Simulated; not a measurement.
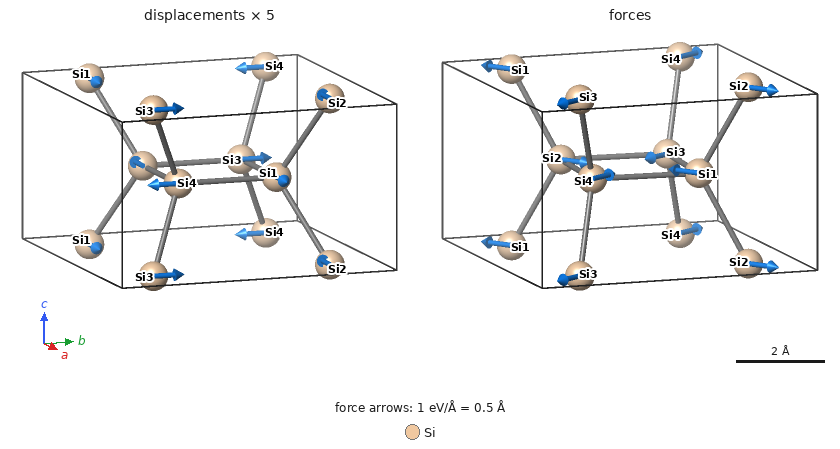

Left: a symmetric starting cell of Si, with blue arrows for the displacements applied to it (without the part that the change of the cell carries along). Right: the displaced structure with the computed forces. Besides, the cell is strained by +6.2 % along c and +0.2 % across it (volume +6.6 %). The picture is a ball-and-stick view of the conventional cell (2 times the calculation's cell), seen slightly off an axis. Lengths and directions refer to the drawn axes.

These are results of DFT PBE, scalar-relativistic, plane waves, PAW, not measurements. Set-up: plane-wave cutoff 420 eV; k-point mesh 10 × 10 × 10; occupations gaussian; smearing width 0.05 eV; no spin polarisation.

> Where do the forces point?

Atoms are displaced by 0.15 Å relative to the cell: Si3 0.15 Å along +b. No relaxation follows. The starting cell wasn't computed here and needn't be at equilibrium, so the pressure needn't be due to the change alone. The pressure is −4.6 GPa (not all of it need come from the change, since the unchanged cell can be under pressure at this level too). The principal stresses (compression positive) are −3.3 GPa along c and −5.3 GPa across it. The largest forces, 1.8 eV/Å, act on Si1, Si2, Si3 and Si4; on Si2 it points along [3 2 0]. The forces mostly point back along the displacements (cosine −0.82). Among the bonded contacts that change: Si–Si 2.378 → 2.534 Å. The space group (tolerance 0.01 Å) goes from I4/mmm (No. 139) to I4/m (No. 87).

Timing: the PBE single point behind this (4 atoms in its input) needed 10 s of wall time on one thread (processor not recorded). The command was `dft run input.yaml --threads 1 --pin off --max-ram 1331MiB --backend cpu --events-out ev --progress --plain --runs-dir out`. The program was a development build.
